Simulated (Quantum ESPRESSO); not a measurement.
Run report: ZrC, geometry relaxation (part 2 of 2)

Continued. System: ZrC (P1, 4 atoms in the cell). Method: Kohn-Sham DFT of a periodic cell, LDA, PseudoDojo 0.4.1 SR LDA stringent, no spin polarisation (Quantum ESPRESSO 7.5); cutoff 1115.67 eV, 4×4×3 k-mesh, cold smearing of 0.05 eV. The structure derives from an entry of the Crystallography Open Database.

Geometry of the input (Å; fractional positions):
```
-0.1031  -2.3734  -2.1089
0.0611  2.3921  -2.1277
5.0991  0.1643  0.0420
Zr 0.5001  0.4985  0.0036
Zr 0.0037  0.0003  0.4967
C  0.4978  0.4989  0.5012
C  0.9984  0.0023  0.9986
```

What the program printed, continued
```
     Total force =     0.001185     Total SCF correction =     0.000002
     Energy error            =      3.6E-06 Ry
     Gradient error          =      5.8E-04 Ry/Bohr

     number of scf cycles    =   7
     number of bfgs steps    =   6

     energy             old  =    -227.0504541207 Ry
     energy             new  =    -227.0504577629 Ry

     CASE: energy            _new < energy            _old

     new trust radius        =       0.0021780540 bohr
     new conv_thr            =            8.0E-12 Ry

ATOMIC_POSITIONS (angstrom)
Zr              -0.0224865195        0.0098963398       -2.1183741513
Zr               2.5479190857        0.0797335532        0.0209566380
C                2.5303092346        0.0952671123       -2.0968446558
C                4.9974591008       -2.2110447798       -2.0673307618

     NEW-OLD atomic charge density approx. for the potential

     Self-consistent Calculation

     iteration #  1     ecut=    82.00 Ry     beta= 0.50
     Davidson diagonalization with overlap
     ethr =  1.00E-06,  avg # of iterations =  2.2

     Threshold (ethr) on eigenvalues was too large:
     Diagonalizing with lowered threshold

     Davidson diagonalization with overlap
     ethr =  2.47E-09,  avg # of iterations =  4.0

     total energy              =    -227.05045921 Ry
     estimated scf accuracy    <       0.00000093 Ry

     iteration #  2     ecut=    82.00 Ry     beta= 0.50
     Davidson diagonalization with overlap
     ethr =  2.91E-09,  avg # of iterations =  2.0

     total energy              =    -227.05045931 Ry
     estimated scf accuracy    <       0.00000009 Ry

     iteration #  3     ecut=    82.00 Ry     beta= 0.50
     Davidson diagonalization with overlap
     ethr =  2.67E-10,  avg # of iterations =  2.1

     total energy              =    -227.05045932 Ry
     estimated scf accuracy    <       0.00000007 Ry

     iteration #  4     ecut=    82.00 Ry     beta= 0.50
     Davidson diagonalization with overlap
     ethr =  2.11E-10,  avg # of iterations =  1.8

     total energy              =    -227.05045933 Ry
     estimated scf accuracy    <       0.00000004 Ry

     iteration #  5     ecut=    82.00 Ry     beta= 0.50
     Davidson diagonalization with overlap
     ethr =  1.13E-10,  avg # of iterations =  1.0

     total energy              =    -227.05045933 Ry
     estimated scf accuracy    <          1.1E-09 Ry

     iteration #  6     ecut=    82.00 Ry     beta= 0.50
     Davidson diagonalization with overlap
     ethr =  3.37E-12,  avg # of iterations =  2.0

     total energy              =    -227.05045933 Ry
     estimated scf accuracy    <          4.2E-11 Ry

     iteration #  7     ecut=    82.00 Ry     beta= 0.50
     Davidson diagonalization with overlap
     ethr =  1.32E-13,  avg # of iterations =  3.8

     End of self-consistent calculation

          k = 0.0000 0.0000-0.0000 (  4361 PWs)   bands (ev):

   -32.9764 -32.8634 -11.5588 -11.0474 -10.8193 -10.8179 -10.7927 -10.6846
     3.6145   4.6888  12.0639  13.2609  15.0235  15.0667  15.3136  15.7296
    15.9184  16.0736  16.2130  16.5137  17.0180  17.8335  18.8125  20.1079

          k = 0.2079-0.0072-0.0021 (  4370 PWs)   bands (ev):

   -32.9484 -32.8919 -11.3846 -11.0125 -10.9864 -10.8618 -10.7856 -10.7198
     4.1058   4.6821  11.5212  12.4338  13.6529  14.5593  14.9103  15.0863
    15.6500  15.7372  17.7550  17.8460  18.3611  18.5440  19.6800  19.7229

          k =-0.0038 0.1660-0.1867 (  4344 PWs)   bands (ev):

   -32.9322 -32.8519 -11.4197 -11.2924 -11.1467 -10.8884 -10.8262 -10.7094
     4.7150   5.6156  11.7109  11.8432  12.5734  13.2787  13.3690  13.4410
    16.8953  16.9014  17.2009  18.1546  18.2674  19.4689  21.0463  21.2421

          k = 0.2041 0.1589-0.1888 (  4354 PWs)   bands (ev):

   -32.9148 -32.8695 -11.4800 -11.3154 -11.0686 -10.8832 -10.8140 -10.7241
     5.1294   5.6919  10.8315  11.5094  12.0901  12.7790  13.2350  13.3227
    16.9455  17.4535  17.8574  18.2135  19.6401  20.1592  21.1351  21.7750

          k =-0.2117 0.1732-0.1846 (  4353 PWs)   bands (ev):

   -32.9097 -32.8746 -11.4586 -11.3224 -11.0797 -10.8902 -10.7821 -10.7538
     5.1849   5.6364  10.9219  11.5812  12.2966  12.3024  13.2641  13.3851
    17.1373  17.3374  17.9259  18.2262  18.8130  20.3908  21.2558  21.7229

          k = 0.0076-0.3321 0.3734 (  4348 PWs)   bands (ev):

   -32.8641 -32.8638 -11.5440 -11.5437 -11.1222 -11.1202 -10.7342 -10.7333
     6.5690   6.5735  10.4028  10.4118  11.8155  11.8171  11.9336  11.9345
    18.0673  18.0790  19.0630  19.0728  20.3868  20.3967  20.7252  20.7269

          k = 0.2155-0.3393 0.3713 (  4350 PWs)   bands (ev):

   -32.8675 -32.8603 -11.6721 -11.6714 -10.9969 -10.9795 -10.7499 -10.7065
     6.8632   6.9488   9.7385   9.7450  11.3878  11.6716  11.8707  11.9934
    18.0649  19.0217  19.6136  19.8393  20.5454  20.6993  21.7969  21.9244

          k = 0.0069-0.1676-0.1883 (  4345 PWs)   bands (ev):

   -32.9298 -32.8494 -11.4213 -11.2792 -11.1474 -10.8853 -10.8516 -10.7254
     4.7251   5.6193  11.6709  11.8946  12.5407  13.2861  13.3219  13.4384
    16.8753  16.9896  17.1057  18.1517  18.2379  19.4442  21.0014  21.2685

          k = 0.2149-0.1748-0.1904 (  4363 PWs)   bands (ev):

   -32.9028 -32.8766 -11.4263 -11.3215 -11.0798 -10.9110 -10.8027 -10.7752
     5.2149   5.6228  11.0087  11.5969  12.2787  12.3021  13.2249  13.2374
    17.2655  17.3081  17.8757  18.1320  18.8587  20.1184  21.4297  21.7877

          k =-0.2010-0.1605-0.1862 (  4361 PWs)   bands (ev):

   -32.9167 -32.8626 -11.4985 -11.3076 -11.0645 -10.8635 -10.8387 -10.7378
     5.1158   5.7147  10.7861  11.5350  12.1003  12.8189  13.1950  13.2108
    16.9487  17.5891  17.8184  18.2170  19.7195  20.1696  20.9629  21.8021

          k = 0.0031-0.0016-0.3749 (  4340 PWs)   bands (ev):

   -32.8824 -32.8411 -11.2907 -11.2616 -11.2011 -11.1515 -11.0024 -10.9376
     5.5952   6.2267  11.3133  11.5752  11.6415  12.1395  13.2405  13.7446
    14.4165  17.7900  19.5963  19.7249  19.8882  20.5337  20.5652  20.6291

          k = 0.2110-0.0088-0.3770 (  4339 PWs)   bands (ev):

   -32.8689 -32.8545 -11.4249 -11.4139 -11.1417 -11.0143 -10.9437 -10.8985
     6.0240   6.3539  10.6763  10.9358  11.9716  12.0701  12.1757  12.7026
    16.1521  18.6495  19.4638  19.6705  20.1140  20.3629  20.9866  20.9995

          k =-0.2048 0.0056-0.3729 (  4332 PWs)   bands (ev):

   -32.8752 -32.8482 -11.4471 -11.3903 -11.1357 -11.0212 -10.9648 -10.8780
     5.9855   6.3960  10.6430  10.9657  11.8208  12.1934  12.2395  12.6432
    16.3010  18.5444  19.3887  19.8631  20.0111  20.4374  20.7962  21.1134

          k = 0.0146-0.4997 0.1851 (  4354 PWs)   bands (ev):

   -32.8456 -32.8231 -11.5228 -11.4748 -11.1574 -11.0654 -11.0285 -10.9990
     5.5037   5.5208  11.5747  12.0500  12.2470  12.3502  13.3162  13.5306
    15.5095  16.7927  18.8609  19.5379  19.8676  20.7091  20.9342  20.9568

          k = 0.2225-0.5069 0.1830 (  4364 PWs)   bands (ev):

   -32.8373 -32.8312 -11.5827 -11.5488 -11.0960 -11.0467 -11.0140 -10.9571
     5.7591   5.8058  10.8631  10.9407  12.1058  12.8496  12.9501  13.2631
    16.0035  16.9326  19.3670  19.7635  20.6145  20.6809  21.8259  21.8701

          k =-0.1933-0.4925 0.1872 (  4352 PWs)   bands (ev):

   -32.8425 -32.8261 -11.5535 -11.5156 -11.1033 -11.0770 -11.0593 -10.9428
     5.7531   5.8169  11.0202  11.0290  12.3414  12.3560  12.9647  13.1061
    16.6466  17.3643  18.2350  19.2905  20.5071  20.7853  21.7015  22.0024

          k = 0.0108-0.3337-0.0016 (  4345 PWs)   bands (ev):

   -32.8989 -32.8260 -11.3642 -11.3051 -11.1482 -11.0488 -11.0130 -10.8753
     4.7525   5.3151  11.5677  11.9488  12.2195  13.6340  14.3188  14.3680
    15.1989  17.2371  17.7682  18.1987  19.0643  19.5967  20.2710  21.2693

          k = 0.2187-0.3409-0.0037 (  4363 PWs)   bands (ev):

   -32.8740 -32.8511 -11.2932 -11.2717 -11.2455 -11.0797 -10.9655 -10.9100
     5.2071   5.3951  11.0029  11.1961  12.3911  12.7840  13.6636  13.9498
    16.3025  17.7379  18.2509  18.6764  19.3090  19.7045  20.9711  22.6720

          k =-0.1971-0.3265 0.0005 (  4354 PWs)   bands (ev):

   -32.8875 -32.8374 -11.3697 -11.2307 -11.1789 -11.0967 -11.0017 -10.8883
     5.0853   5.5181  10.9731  11.2312  12.1633  13.0271  13.6796  13.8268
    16.6949  18.0533  18.7389  18.8140  18.8946  18.9833  20.4408  23.0396

          k =-0.0139 0.3353 0.3765 (  4346 PWs)   bands (ev):

   -32.8592 -32.8589 -11.5572 -11.5569 -11.1167 -11.1147 -10.7518 -10.7508
     6.5928   6.5980  10.3753  10.3857  11.8170  11.8181  11.8606  11.8639
    18.0152  18.0274  19.0346  19.0443  20.3349  20.3502  20.9512  20.9538

          k = 0.1940 0.3281 0.3744 (  4344 PWs)   bands (ev):

   -32.8689 -32.8491 -11.6843 -11.6721 -11.0263 -10.9559 -10.7716 -10.7171
     6.8499   7.0119   9.7257   9.7427  11.3157  11.6891  11.7570  11.9780
    18.0788  18.9264  19.7321  19.7440  20.6624  20.8349  21.7888  21.8614

          k =-0.0177 0.5013 0.1898 (  4358 PWs)   bands (ev):

   -32.8431 -32.8206 -11.5344 -11.4899 -11.1633 -11.0792 -11.0226 -10.9817
     5.5080   5.5229  11.5412  12.0249  12.2570  12.3369  13.3030  13.5136
    15.4613  16.7378  18.8837  19.5652  19.8425  20.8731  20.9169  21.1096

          k = 0.1902 0.4941 0.1878 (  4351 PWs)   bands (ev):

   -32.8445 -32.8191 -11.5782 -11.5337 -11.0990 -11.0871 -11.0618 -10.9129
     5.7401   5.8323  10.9611  10.9912  12.2864  12.3590  12.9375  13.2267
    16.5311  17.2003  18.2622  19.5858  20.6252  20.9379  21.5967  22.0868

          k =-0.2256 0.5085 0.1919 (  4355 PWs)   bands (ev):

   -32.8332 -32.8304 -11.5799 -11.5566 -11.0953 -11.0452 -11.0046 -10.9895
     5.7483   5.8256  10.8481  10.9701  12.0649  12.8870  12.9632  13.1320
    16.0491  17.0491  19.2721  19.4170  20.7730  20.7961  21.8124  21.9520

          k =-0.0063 0.0032 0.7499 (  4346 PWs)   bands (ev):

   -32.8204 -32.7885 -11.5674 -11.5487 -11.2555 -11.2179 -11.1259 -10.9397
     4.7045   4.7051  12.6832  12.8530  13.2641  14.1287  14.2315  14.6725
    14.7399  15.7712  18.2591  19.4698  19.7199  19.9800  20.9887  21.2832

          k = 0.2016-0.0040 0.7478 (  4344 PWs)   bands (ev):

   -32.8124 -32.7964 -11.4821 -11.4690 -11.3117 -11.3062 -11.1058 -11.0034
     4.9512   4.9576  12.5847  12.5877  12.9632  12.9871  13.5060  13.9851
    15.8271  16.5414  18.1733  18.5144  21.0127  21.0170  21.1561  21.2135

     the Fermi energy is    15.0962 ev

!    total energy              =    -227.05045933 Ry
     estimated scf accuracy    <          6.3E-12 Ry
     smearing contrib. (-TS)   =      -0.00002900 Ry
     internal energy E=F+TS    =    -227.05043033 Ry

     The total energy is F=E-TS. E is the sum of the following terms:
     one-electron contribution =     -16.16264757 Ry
     hartree contribution      =      26.02182348 Ry
     xc contribution           =     -48.65519770 Ry
     ewald contribution        =    -188.25440855 Ry

     convergence has been achieved in   7 iterations

     Forces acting on atoms (cartesian axes, Ry/au):

     atom    1 type  1   force =    -0.00001410    0.00039167   -0.00004293
     atom    2 type  1   force =    -0.00015758   -0.00031246    0.00021381
     atom    3 type  2   force =     0.00030020    0.00002329   -0.00034622
     atom    4 type  2   force =    -0.00012852   -0.00010249    0.00017534

     Total force =     0.000769     Total SCF correction =     0.000002
     Energy error            =      1.6E-06 Ry
     Gradient error          =      3.9E-04 Ry/Bohr

     bfgs converged in   8 scf cycles and   7 bfgs steps
     (criteria: energy <  1.0E-05 Ry, force <  4.0E-04 Ry/Bohr)

     End of BFGS Geometry Optimization

     Final energy             =    -227.0504593335 Ry

     File ./tmp/pwscf.bfgs deleted, as requested
Begin final coordinates

ATOMIC_POSITIONS (angstrom)
Zr              -0.0224865195        0.0098963398       -2.1183741513
Zr               2.5479190857        0.0797335532        0.0209566380
C                2.5303092346        0.0952671123       -2.0968446558
C                4.9974591008       -2.2110447798       -2.0673307618
End final coordinates

=------------------------------------------------------------------------------=
   JOB DONE.
=------------------------------------------------------------------------------=
```

Trajectory as extended XYZ (Å, eV, eV/Å), 8 frames, from step=0 to step=7
```
4
Lattice="-0.1031 -2.3734 -2.1089 0.0611 2.3921 -2.1277 5.0991 0.1643 0.0420" Properties=species:S:1:pos:R:3:forces:R:3 step=0 energy=-3089.16949
Zr   -0.0029    0.0061   -2.1151   -0.3438   0.0589  -0.0480
Zr    2.5323    0.0736    0.0124    0.3350  -0.0196   0.2690
C     2.5349    0.0942   -2.0903   -0.1613   0.0093  -0.2631
C     4.9890   -2.2001   -2.0686    0.1702  -0.0487   0.0422
4
Lattice="-0.1031 -2.3734 -2.1089 0.0611 2.3921 -2.1277 5.0991 0.1643 0.0420" Properties=species:S:1:pos:R:3:forces:R:3 step=1 energy=-3089.17606
Zr   -0.0100    0.0074   -2.1161   -0.2029   0.0331  -0.0355
Zr    2.5392    0.0732    0.0179    0.1894   0.0051   0.0614
C     2.5316    0.0944   -2.0957   -0.0834   0.0061  -0.0586
C     4.9925   -2.2011   -2.0677    0.0969  -0.0443   0.0326
4
Lattice="-0.1031 -2.3734 -2.1089 0.0611 2.3921 -2.1277 5.0991 0.1643 0.0420" Properties=species:S:1:pos:R:3:forces:R:3 step=2 energy=-3089.17854
Zr   -0.0185    0.0087   -2.1176   -0.0351   0.0045  -0.0128
Zr    2.5471    0.0734    0.0208    0.0221   0.0282  -0.0154
C     2.5280    0.0946   -2.0985   -0.0012   0.0036   0.0239
C     4.9965   -2.2029   -2.0664    0.0142  -0.0363   0.0043
4
Lattice="-0.1031 -2.3734 -2.1089 0.0611 2.3921 -2.1277 5.0991 0.1643 0.0420" Properties=species:S:1:pos:R:3:forces:R:3 step=3 energy=-3089.17864
Zr   -0.0200    0.0090   -2.1180   -0.0087   0.0011  -0.0025
Zr    2.5483    0.0740    0.0208   -0.0031   0.0279  -0.0084
C     2.5277    0.0947   -2.0983    0.0108   0.0028   0.0165
C     4.9972   -2.2038   -2.0661    0.0010  -0.0317  -0.0057
4
Lattice="-0.1031 -2.3734 -2.1089 0.0611 2.3921 -2.1277 5.0991 0.1643 0.0420" Properties=species:S:1:pos:R:3:forces:R:3 step=4 energy=-3089.17872
Zr   -0.0210    0.0091   -2.1183    0.0054   0.0008   0.0047
Zr    2.5488    0.0752    0.0206   -0.0155   0.0224   0.0030
C     2.5279    0.0949   -2.0977    0.0164   0.0016   0.0029
C     4.9976   -2.2053   -2.0662   -0.0063  -0.0249  -0.0107
4
Lattice="-0.1031 -2.3734 -2.1089 0.0611 2.3921 -2.1277 5.0991 0.1643 0.0420" Properties=species:S:1:pos:R:3:forces:R:3 step=5 energy=-3089.17880
Zr   -0.0220    0.0093   -2.1184    0.0119   0.0035   0.0071
Zr    2.5489    0.0773    0.0205   -0.0193   0.0106   0.0134
C     2.5286    0.0951   -2.0970    0.0173   0.0001  -0.0118
C     4.9978   -2.2078   -2.0667   -0.0099  -0.0142  -0.0087
4
Lattice="-0.1031 -2.3734 -2.1089 0.0611 2.3921 -2.1277 5.0991 0.1643 0.0420" Properties=species:S:1:pos:R:3:forces:R:3 step=6 energy=-3089.17885
Zr   -0.0225    0.0096   -2.1184    0.0072   0.0075   0.0030
Zr    2.5484    0.0790    0.0207   -0.0125  -0.0013   0.0129
C     2.5295    0.0952   -2.0967    0.0129  -0.0004  -0.0150
C     4.9977   -2.2099   -2.0671   -0.0076  -0.0058  -0.0010
4
Lattice="-0.1031 -2.3734 -2.1089 0.0611 2.3921 -2.1277 5.0991 0.1643 0.0420" Properties=species:S:1:pos:R:3:forces:R:3 step=7 energy=-3089.17887
Zr   -0.0225    0.0099   -2.1184   -0.0004   0.0101  -0.0011
Zr    2.5479    0.0797    0.0210   -0.0041  -0.0080   0.0055
C     2.5303    0.0953   -2.0968    0.0077   0.0006  -0.0089
C     4.9975   -2.2110   -2.0673   -0.0033  -0.0026   0.0045
```

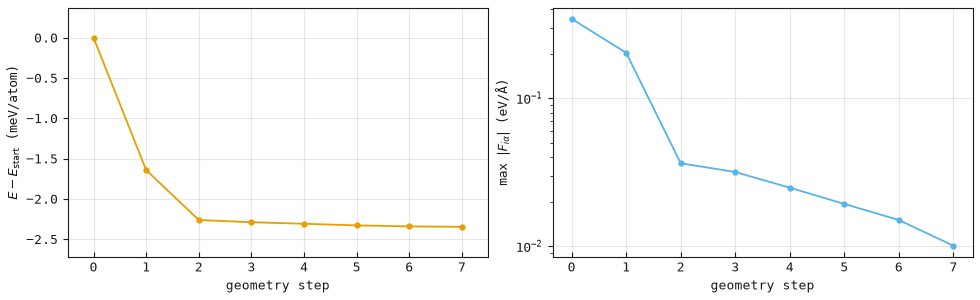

**Figure 1.** Progress of the relaxation, step by step (steps are counted from 0).

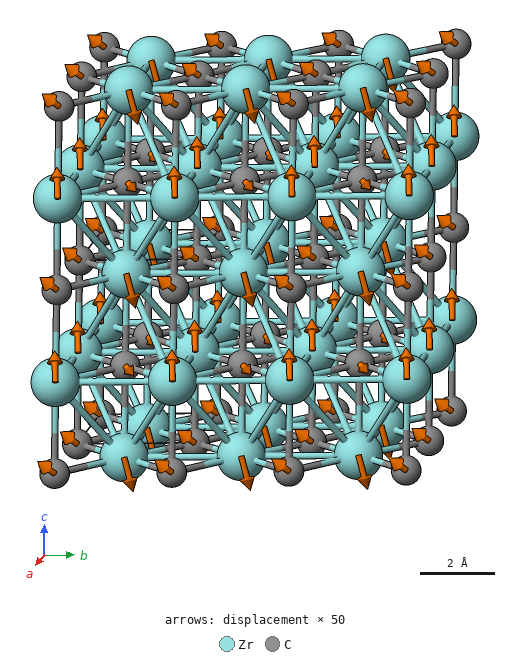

**Figure 2.** The starting structure with the displacements as orange arrows, magnified 50 times (ball-and-stick view of the cell of the calculation, repeated 2 × 3 × 2, seen slightly off an axis). The largest move is that of Zr1, 0.020 Å. Largest moves by element: Zr 0.020 Å, C 0.014 Å. The lattice vectors keep their values. Among the contacts that change: Zr1–Zr2 3.380 → 3.345 Å, Zr2–C3 2.134 → 2.119 Å, Zr1–C3 2.563 → 2.548 Å, Zr1–C4 2.396 → 2.382 Å. The space group (tolerance 0.01 Å) goes from P1 (No. 1) to P-1 (No. 2). Over 7 geometry steps the energy falls by 2.3 meV per atom. Largest force component: 0.34 eV/Å at the start, 0.01 eV/Å at the end. (Atoms are counted from 1 in the order of the input.)

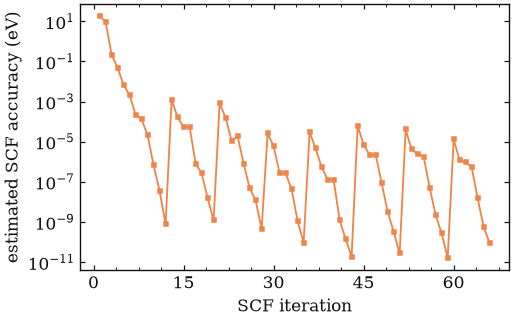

**Figure 3.** Convergence of the self-consistent field: estimated SCF accuracy against the iteration. The field takes 66 iterations in all.

Results in brief

- outcome: converged
- space group (tolerance 0.01 Å): P1 (1) → P-1 (2)
- electrons treated: 32
- free energy: −3089.1789 eV
- Fermi energy: 15.096 eV
- gap on the k-point mesh: none (metallic)
- final volume: 51.41 Å³
- largest force (length of the vector) at the end: 0.012 eV/Å
- final cell: a = 3.177 Å, b = 3.202 Å, c = 5.102 Å, α = 87.84°, β = 93.55°, γ = 96.76°
- wall time: 2.6 min
- peak memory: 0.1 GiB

Remarks

Points of doubt noted for this run: coarse mesh. The k-point mesh may be coarse for a cell of this size, so the results may not be converged.

Hardware used: one thread of Intel Xeon Platinum 8488C (Sapphire Rapids). The host was shared with other jobs.
